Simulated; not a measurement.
System: antifluorite-type Na2Te, space group Fm-3m, 3 atoms in the primitive cell, relaxed with r2SCAN.

```cif
data_structure
_symmetry_space_group_name_H-M 'P 1'
_symmetry_Int_Tables_number 1
_cell_length_a 5.1465
_cell_length_b 5.1465
_cell_length_c 5.1465
_cell_angle_alpha 60.000
_cell_angle_beta 60.000
_cell_angle_gamma 60.000
_cell_volume 96.38
loop_
_atom_site_label
_atom_site_type_symbol
_atom_site_fract_x
_atom_site_fract_y
_atom_site_fract_z
_atom_site_occupancy
Na1 Na 0.25000 0.25000 0.25000 1
Na2 Na 0.75000 0.75000 0.75000 1
Te1 Te 0.00000 0.00000 0.00000 1
```

Computed with an electronic-structure code: PBE, built-in PAW set, no spin polarisation, no spin-orbit coupling, 6×6×6 k mesh, 420 eV cutoff.

What does the calculation give for the electronic structure? The path is Γ–X–U|K–Γ–L–W–X.

The bands leave a gap. The gap along this path is 2.09 eV and direct: both edges lie at Γ. Three bands meet at the valence-band top at Γ: it is triply degenerate (spin aside). The top valence band spans 0.7 eV and the lowest conduction band 2.3 eV. The direct gaps are 3.66 eV at X, 2.09 eV at Γ and 4.86 eV at W.

Spin-orbit coupling is left out, which matters for Te. LDA, GGA and most meta-GGA functionals understate gaps. The cell comes from a database of computed structures, and whether it is the stable form of this composition wasn't checked.

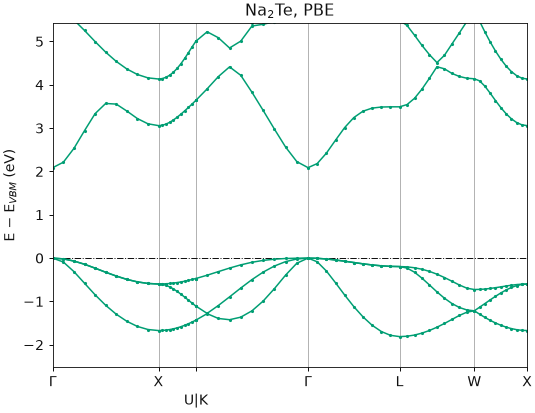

Band structure. Energies are counted from the top of the valence band.

Timing: the PBE band structure behind this (3 atoms in its input) took 1.7 s on 2 threads of AMD EPYC 7R13 (Zen 3), with a peak memory of 0.48 GiB. Command: `dft run input.yaml --threads 2 --pin off --max-ram 29491MiB --backend cpu --events-out ev --progress --plain --runs-dir out`. The host was shared with other jobs. The program was a development build.
